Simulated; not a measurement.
# InSe: one change and its effect

System: InSe (C2/m, 8 atoms in the cell).
Method of run A: DFT, PBEsol, plane waves, PAW, no spin polarisation.

The structure derives from an entry of the Crystallography Open Database. Text and figures count atoms from 1; the logs count them from 0 in places.

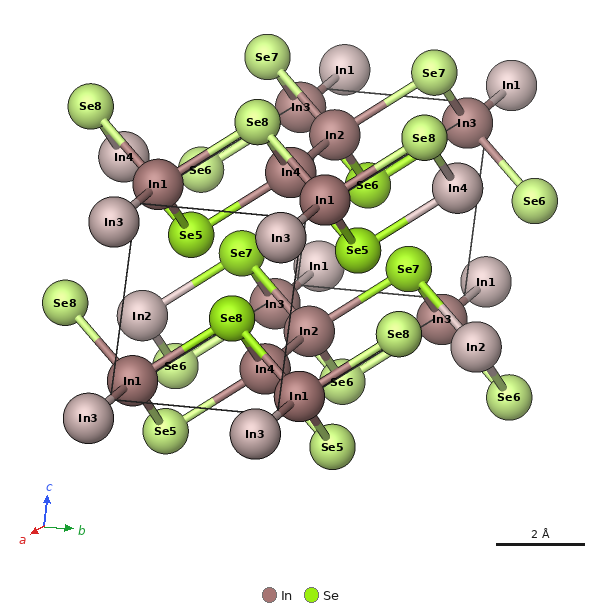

Fig. 1: The input geometry (ball-and-stick view of the cell of the calculation, set on other vectors, seen slightly off an axis; neighbours outside the cell are drawn fainter; atoms are numbered from 1 in the order of the input). An atom can appear more than once, as a periodic image. Near neighbours in the periodic cell (some may lie outside the picture): In has 1 In at 2.79 Å and 3 Se at 2.67 to 2.70 Å; Se has 3 In at 2.67 to 2.70 Å.

**Input, run A**
```yaml
crystal:
  lattice:
    - [1.6051187225, 0.0, -4.2720903381]
    - [0.0, 4.1105485099, 0.0]
    - [10.1447341905, 0.0, 4.2615005583]
  atoms:
    - { symbol: In, position: [0.856748731, 0.0, 0.8858026583] }
    - { symbol: In, position: [0.356748731, 0.5, 0.3858026583] }
    - { symbol: In, position: [0.143251269, 0.0, 0.1141973417] }
    - { symbol: In, position: [0.643251269, 0.5, 0.6141973417] }
    - { symbol: Se, position: [0.0172344494, 0.0, 0.6547212196] }
    - { symbol: Se, position: [0.5172344494, 0.5, 0.1547212196] }
    - { symbol: Se, position: [0.9827655506, 0.0, 0.3452787804] }
    - { symbol: Se, position: [0.4827655506, 0.5, 0.8452787804] }
basis:
  ecutwfc: 420
kpoints:
  mp_grid: { grid: [6, 7, 3], shift: [0.5, 0.5, 0.5] }
hamiltonian:
  xc: pbesol
scf:
  occupations: { method: gaussian, width: 0.05 }
output:
  forces: true
  eigenvalues: true
  stress: true
```

Launched with:
```bash
dft run input.yaml --threads 2 --pin off --max-ram 5120MiB --backend cpu --events-out ev --progress --plain --runs-dir out
```

Hardware: 2 threads of Arm Neoverse V1, 24 GiB of memory available, shared host.

**Output, shortened to warnings, some set-up lines, iterations and results (run A)**
```
Basis set: ecut = 420 eV, 4041 PW (Γ), exchange–correlation on 64×60×150 points (8 copies of the dense FFT grid, shifted against one another)
Symmetry: 8 space group operations
k-points: 36 of 126
Initial density: superposition of atomic densities (neutral atoms: chi_scale 0, normalization atom), corrected by the library's trained network
[...]
SCF iter   1: F=—  HF=-43802.242788 eV  |F-HF|=—  |Δ(HF+E_count)|=         —  Δρ=3.88e-3  dr2=4.34e-2  ethr=1.77e-3  ⟨swp⟩=6.1  Hψ=9747  notcnv=0  defer=13
SCF iter   2: F=—  HF=-43802.228269 eV  |F-HF|=—  |Δ(HF+E_count)|=   1.45e-2  Δρ=1.55e-3  dr2=5.82e-3  ethr=3.74e-5  ⟨swp⟩=2.8  Hψ=4851  notcnv=0  defer=195
SCF iter   3: F=—  HF=-43802.227153 eV  |F-HF|=—  |Δ(HF+E_count)|=   1.12e-3  Δρ=4.42e-4  dr2=4.88e-4  ethr=5.02e-6  ⟨swp⟩=2.0  Hψ=3685  notcnv=0  defer=195
SCF iter   4: F=—  HF=-43802.227216 eV  |F-HF|=—  |Δ(HF+E_count)|=   6.31e-5  Δρ=1.62e-4  dr2=6.35e-5  ethr=4.20e-7  ⟨swp⟩=2.0  Hψ=2819  notcnv=0  defer=89
SCF iter   5: F=—  HF=-43802.227249 eV  |F-HF|=—  |Δ(HF+E_count)|=   3.27e-5  Δρ=3.22e-5  dr2=2.65e-6  ethr=5.48e-8  ⟨swp⟩=3.0  Hψ=4405  notcnv=0  defer=89
SCF iter   6: F=—  HF=-43802.227250 eV  |F-HF|=—  |Δ(HF+E_count)|=   1.74e-6  Δρ=8.23e-6  dr2=1.67e-7  ethr=2.28e-9  ⟨swp⟩=2.0  Hψ=4407  notcnv=0  defer=89
SCF iter   7: F=-43802.227250 eV  HF=-43802.227250 eV  |F-HF|=7.95e-9  |Δ(HF+E_count)|=   1.01e-7  Δρ=3.01e-6  dr2=1.78e-8  ethr=8.62e-11  ⟨swp⟩=8.2  Hψ=10245  notcnv=0
SCF 1 converged in 7 iterations: F = -43802.227250 eV  dr2 = 1.78e-8
SCF converged after 7 iterations
Free energy (F): -43802.227250 eV
Harris-Foulkes:  -43802.227250 eV  (|F-HF|=7.95e-9)
Internal energy: -43802.227250 eV  (E = F + TS)
E sigma→0 (E₀):  -43802.227250 eV
Fermi energy:    8.924189 eV
--- Per-component energies (eV) ---
  E_band       = -1655.942250
  E_kinetic    = 1446.300253
  E_local      = -14498.541868  (includes V_loc(G=0)·N_el)
  E_nonlocal   = -896.536878
  E_hartree    = 6712.003967
  E_xc         = -1267.201573
  E_vxc        = -791.806614  (∫ρ·V_xc dr)
  E_paw        = -23807.253960  (= ΣΔE_a)
  E_vpaw       = -339.368806  (= ΣTr[D̂ρ^β])
  E_aug_tail   = -0.002316  (compensation charges beyond the density's cutoff)
  E_ewald      = -11495.972287
  E_core_change = 4.977412  (= ΣΔE_core)
  E_smearing   = -0.000000  (= −TS)
  E_closure    = -0.000000  (closes the sum)
  Σ components = -43802.227250   (vs F -43802.227250, Δ=0.00e0)
--- Forces (eV/Å), atoms counted from 1 ---
  atom   1  In     0.00144265     0.00000000    -0.00023186
  atom   2  In     0.00144265     0.00000000    -0.00023186
  atom   3  In    -0.00144265    -0.00000000     0.00023186
  atom   4  In    -0.00144265    -0.00000000     0.00023186
  atom   5  Se     0.00002657     0.00000000    -0.00203328
  atom   6  Se     0.00002657     0.00000000    -0.00203328
  atom   7  Se    -0.00002657    -0.00000000     0.00203328
  atom   8  Se    -0.00002657    -0.00000000     0.00203328
  max |Σ_I F_I| component: 4.86e-17 eV/Å
--- Stress (GPa, compression-positive) ---
       -0.013185      -0.000000      -0.003723
       -0.000000      -0.007579       0.000000
       -0.003722       0.000000       0.017894
  P = ⅓ Tr σ = -0.0010 GPa (-0.010 kbar)
```

For run B the input was changed thus:
```diff
-  mp_grid: { grid: [6, 7, 3], shift: [0.5, 0.5, 0.5] }
+  mp_grid: { grid: [6, 7, 3] }
```

What does this change do to the results?

The free energy of run B is 0.06 meV per atom lower, which measures how much it depends on this numerical setting. The gap on the mesh goes from 1.16 to 0.82 eV. The number of SCF iterations is the same. The irreducible k-points go from 36 to 40.

**Output, shortened to warnings, some set-up lines, iterations and results (run B)**
```
Basis set: ecut = 420 eV, 4041 PW (Γ), exchange–correlation on 64×60×150 points (8 copies of the dense FFT grid, shifted against one another)
Symmetry: 8 space group operations
k-points: 40 of 126
Initial density: superposition of atomic densities (neutral atoms: chi_scale 0, normalization atom), corrected by the library's trained network
[...]
SCF iter   1: F=—  HF=-43802.243836 eV  |F-HF|=—  |Δ(HF+E_count)|=         —  Δρ=3.86e-3  dr2=4.35e-2  ethr=1.77e-3  ⟨swp⟩=6.1  Hψ=10836  notcnv=0  defer=16
SCF iter   2: F=—  HF=-43802.228797 eV  |F-HF|=—  |Δ(HF+E_count)|=   1.50e-2  Δρ=1.57e-3  dr2=5.90e-3  ethr=3.75e-5  ⟨swp⟩=2.8  Hψ=5429  notcnv=0  defer=208
SCF iter   3: F=—  HF=-43802.227647 eV  |F-HF|=—  |Δ(HF+E_count)|=   1.15e-3  Δρ=4.41e-4  dr2=4.89e-4  ethr=5.09e-6  ⟨swp⟩=2.0  Hψ=4095  notcnv=0  defer=208
SCF iter   4: F=—  HF=-43802.227705 eV  |F-HF|=—  |Δ(HF+E_count)|=   5.81e-5  Δρ=1.68e-4  dr2=6.81e-5  ethr=4.21e-7  ⟨swp⟩=2.0  Hψ=3124  notcnv=0  defer=92
SCF iter   5: F=—  HF=-43802.227739 eV  |F-HF|=—  |Δ(HF+E_count)|=   3.41e-5  Δρ=3.12e-5  dr2=2.62e-6  ethr=5.87e-8  ⟨swp⟩=3.0  Hψ=4883  notcnv=0  defer=92
SCF iter   6: F=—  HF=-43802.227741 eV  |F-HF|=—  |Δ(HF+E_count)|=   1.77e-6  Δρ=9.37e-6  dr2=2.00e-7  ethr=2.26e-9  ⟨swp⟩=2.0  Hψ=4897  notcnv=0  defer=92
SCF iter   7: F=-43802.227741 eV  HF=-43802.227741 eV  |F-HF|=1.26e-8  |Δ(HF+E_count)|=   1.67e-7  Δρ=3.28e-6  dr2=2.16e-8  ethr=8.62e-11  ⟨swp⟩=7.9  Hψ=11290  notcnv=0
SCF 1 converged in 7 iterations: F = -43802.227741 eV  dr2 = 2.16e-8
SCF converged after 7 iterations
Free energy (F): -43802.227741 eV
Harris-Foulkes:  -43802.227741 eV  (|F-HF|=1.26e-8)
Internal energy: -43802.227741 eV  (E = F + TS)
E sigma→0 (E₀):  -43802.227741 eV
Fermi energy:    8.941788 eV
--- Per-component energies (eV) ---
  E_band       = -1655.956097
  E_kinetic    = 1446.294638
  E_local      = -14498.526613  (includes V_loc(G=0)·N_el)
  E_nonlocal   = -896.538070
  E_hartree    = 6711.988834
  E_xc         = -1267.204857
  E_vxc        = -791.810081  (∫ρ·V_xc dr)
  E_paw        = -23807.244481  (= ΣΔE_a)
  E_vpaw       = -339.356581  (= ΣTr[D̂ρ^β])
  E_aug_tail   = -0.002316  (compensation charges beyond the density's cutoff)
  E_ewald      = -11495.972287
  E_core_change = 4.977412  (= ΣΔE_core)
  E_smearing   = -0.000000  (= −TS)
  E_closure    = -0.000000  (closes the sum)
  Σ components = -43802.227741   (vs F -43802.227741, Δ=0.00e0)
--- Forces (eV/Å), atoms counted from 1 ---
  atom   1  In     0.00054809     0.00000000    -0.00035957
  atom   2  In     0.00054809     0.00000000    -0.00035957
  atom   3  In    -0.00054809    -0.00000000     0.00035957
  atom   4  In    -0.00054809    -0.00000000     0.00035957
  atom   5  Se    -0.00099507     0.00000000    -0.00190245
  atom   6  Se    -0.00099507     0.00000000    -0.00190245
  atom   7  Se     0.00099507    -0.00000000     0.00190245
  atom   8  Se     0.00099507    -0.00000000     0.00190245
  max |Σ_I F_I| component: 2.78e-17 eV/Å
--- Stress (GPa, compression-positive) ---
        0.000707      -0.000000       0.003173
       -0.000000       0.007040       0.000000
        0.003173       0.000000      -0.008278
  P = ⅓ Tr σ = -0.0002 GPa (-0.002 kbar)
```

**The two runs side by side**

```csv
quantity,run A,run B
outcome,converged,converged
free energy per atom (eV),−5475.2784,−5475.2785
gap on the mesh (eV),1.16,0.82
pressure (GPa),0.00,0.00
largest force (eV/Å),0.002,0.002
SCF iterations,7,7
irreducible k-points,36,40
plane waves at Γ,4041,4041
wall time (shared host),16 s,19 s
```
